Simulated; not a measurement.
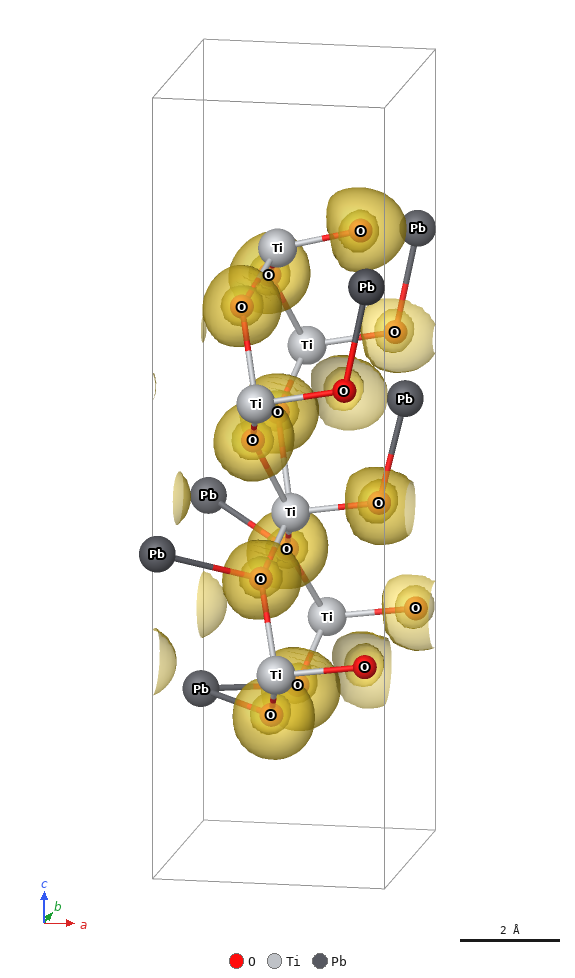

*TiPbO₃ (slab). Isosurface of the ELF at 0.75 (yellow), seen slightly off an axis. Only the valence region is drawn (cores and ρ < 0.01 e/Å³ removed). Sticks mark near contacts.*

Computed without spin polarisation.

Computed with DFT PBE, scalar-relativistic, plane waves, PAW.

The calculation's input:

```
crystal:
  lattice:
    - [4.7789543733, 0.0, 0.0]
    - [0.0, 5.4296814195, 0.0]
    - [0.0, 0.0, 24.5019424841]
  atoms:
    - { symbol: O, position: [0.3725004212, 0.75, 0.30609818] }
    - { symbol: O, position: [0.3725004212, 0.25, 0.30609818] }
    - { symbol: Ti, position: [0.4836020845, 0.0, 0.3614987] }
    - { symbol: Pb, position: [0.0424876586, 0.5, 0.3614987] }
    - { symbol: O, position: [0.8477094145, 0.0, 0.3614987] }
    - { symbol: O, position: [0.3725004212, 0.25, 0.41689922] }
    - { symbol: O, position: [0.3725004212, 0.75, 0.41689922] }
    - { symbol: Ti, position: [0.4836020845, 0.5, 0.47229974] }
    - { symbol: Pb, position: [0.0424876586, 0.0, 0.47229974] }
    - { symbol: O, position: [0.8477094145, 0.5, 0.47229974] }
    - { symbol: O, position: [0.3725004212, 0.75, 0.52770026] }
    - { symbol: O, position: [0.3725004212, 0.25, 0.52770026] }
    - { symbol: Ti, position: [0.4836020845, 0.0, 0.58310078] }
    - { symbol: Pb, position: [0.0424876586, 0.5, 0.58310078] }
    - { symbol: O, position: [0.8477094145, 0.0, 0.58310078] }
    - { symbol: O, position: [0.3725004212, 0.25, 0.6385013] }
    - { symbol: O, position: [0.3725004212, 0.75, 0.6385013] }
    - { symbol: Ti, position: [0.4836020845, 0.5, 0.69390182] }
    - { symbol: Pb, position: [0.0424876586, 0.0, 0.69390182] }
    - { symbol: O, position: [0.8477094145, 0.5, 0.69390182] }
basis:
  ecutwfc: 420
kpoints:
  mp_grid: { grid: [6, 5, 1] }
hamiltonian:
  xc: pbe
scf:
  occupations: { method: gaussian, width: 0.05 }
output:
  forces: true
  eigenvalues: true
  write_density: true
  write_potential: true
  elf: true
  volumetric_format: npy
relax:
  adjacent_minimum: "off"
  f_tol: 0.02
  max_steps: 60
efield:
  axis: 3
  dipole_correction: true
  ramp_width: 0.04
```

Command:

```sh
dft run input.yaml --threads 4 --pin off --max-ram 9216MiB --backend cpu --events-out ev --progress --plain --runs-dir out
```

The fields are those of the run's last geometry, not of the input's.

> What do the ELF domains correspond to?

The surface consists of twelve regions wrapped around O (the valence shell of each), counted in one cell of 20 atoms. Counts are for one cell; the picture repeats the cell along the surface. Along the contacts the grid gives the following. Ti–O (1.76 Å): the ELF peaks at about 0.80 in the valence shell of O, 0.5 Å from its nucleus, and is about 0.30 at the midpoint. Pb–O (2.21 Å): the ELF peaks at about 0.80 in the valence shell of O, 0.6 Å from its nucleus, and drops to about 0.20 between the two atoms.

Timing: the PBE relaxation behind this (20 atoms in its input) took 4.3 min of wall time on 4 threads of Intel Xeon Platinum 8488C (Sapphire Rapids), with a peak memory of 2 GiB. The host was shared with other jobs. The program was a development build.
